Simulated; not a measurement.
System: HRh₄C (slab).

Input

```
crystal:
  lattice:
    - [2.6728587958, 0.0, 0.0]
    - [-1.3364293979, 2.3147636179, 0.0]
    - [0.0, 0.0, 26.6471402043]
  atoms:
    - { symbol: Rh, position: [0.6666666667, 0.3333333333, 0.3189835733] }
    - { symbol: Rh, position: [0.3333333333, 0.6666666667, 0.4008827959] }
    - { symbol: Rh, position: [0.0, 0.0, 0.4812096954] }
    - { symbol: Rh, position: [0.6666666667, 0.3333333333, 0.5618282748] }
    - { symbol: C, position: [0.1666666667, -0.1666666667, 0.6271260886] }
    - { symbol: H, position: [0.1666666667, -0.1666666667, 0.6684063157] }
basis:
  ecutwfc: 420
kpoints:
  mp_grid: { grid: [12, 12, 1] }
hamiltonian:
  xc: pbesol
scf:
  occupations: { method: gaussian, width: 0.1 }
output:
  forces: true
  eigenvalues: true
  write_density: true
  write_potential: true
  elf: true
  volumetric_format: npy
relax:
  adjacent_minimum: "off"
  f_tol: 0.03
  max_steps: 70
  constraints: [{ sites: [0, 1] }]
efield:
  axis: 3
  dipole_correction: true
  ramp_width: 0.04
```

Launched as:

```sh
dft run input.yaml --threads 2 --pin off --max-ram 5120MiB --backend cpu --events-out ev --progress --plain --runs-dir out
```

The fields are those of the run's last geometry, not of the input's.

Relaxed with some atoms held in place (force components of up to 0.3 eV/Å remain on those); computed without spin polarisation.

Level of theory: DFT PBEsol, scalar-relativistic, plane waves, PAW.

What will maps of the valence pseudo-density and electron localisation function show?

Answer. C–H (1.10 Å): the density is about 1.9 e/Å³ at the midpoint; the ELF climbs to about 1 towards the hydrogen, as it does in any bond to H; an ordinary covalent bond to hydrogen.
Rh–C (1.96 Å): ρ at the midpoint is about 1.1 e/Å³; the ELF peaks at about 0.80 in the valence shell of C, 0.6 Å from its nucleus, and is about 0.35 at the midpoint.
Rh–Rh (2.64 Å): ρ at the midpoint is about 0.41 e/Å³; the ELF is about 0.30 at the midpoint; no shared electron pair shows on this line.
Rh–Rh (2.82 Å): the density is about 0.29 e/Å³ at the midpoint; the ELF is about 0.25 at the midpoint (no localised pair shows between them).

Does the calculation give a band gap?

Answer. It has no gap at the Fermi level at this level of theory.

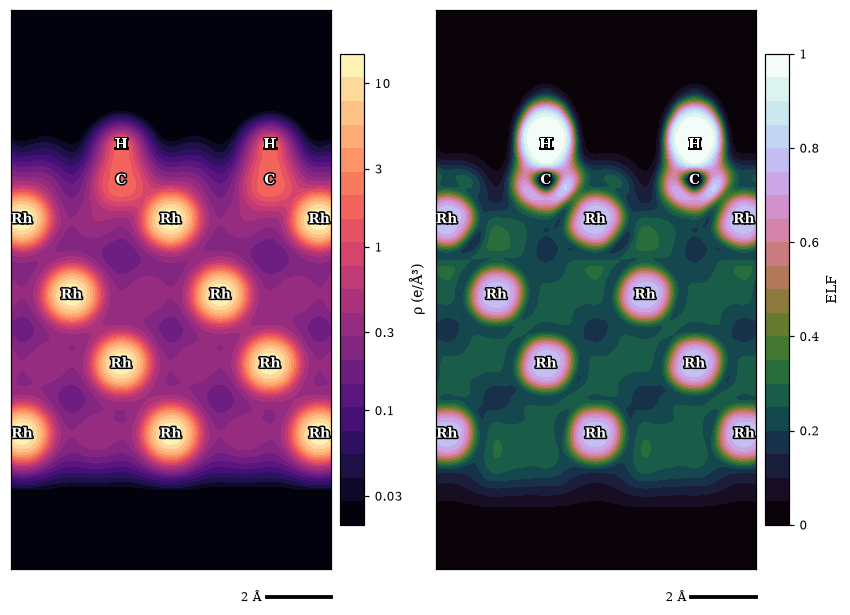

Computed valence pseudo-density and electron localisation function on the (110) plane of the calculation cell, a cut from vacuum to vacuum, in this order. 

Timing: the PBEsol relaxation behind this (6 atoms in its input) took 2.6 min of wall time on 2 threads of Arm Neoverse V2, with a peak memory of 0.54 GiB. The host was shared, so the time is rough. The program was a development build.
